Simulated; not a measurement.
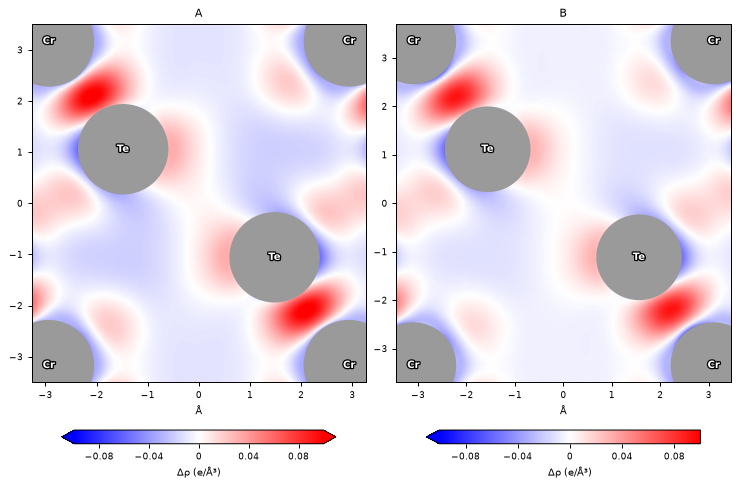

CrTe₂: deformation density on the (110) plane of the conventional cell at two volumes, with the same fractional coordinates and one colour scale. Grey discs cover the cores.

Space group P-3m1; spin-polarised. r2SCAN tends to overestimate the moments of metals. The cell comes from a database of computed structures, not from a measurement.

Computed with DFT r2SCAN, scalar-relativistic, plane waves, PAW.

**Which panel is the larger cell, by how much, and what changes?**

B is the larger cell: A has 85 % of the volume of B.
From B to A, Cr–Te goes from 2.71 to 2.57 Å, and Δρ at its midpoint from +0.09 to +0.1 e/Å³.
The pressure is 0 GPa in B and 14 GPa in A.
Bader charges in B: Cr +0.94 and Te −0.47 e; in A: Cr +0.84 and Te −0.42 e.
The rearranged charge is 0.20 e an atom in B and 0.21 e in A.
The net moment is 2.47 μB a cell in B and 2.43 μB in A.
The scaled cell isn't relaxed: forces reach 1.4 eV/Å.

Run times: of two timed runs behind this (inputs of 3 atoms), the shorter needed 79 s of wall time and the longer 94 s, on 2 threads of Arm Neoverse N1. The hosts were shared, and the program was a development build.
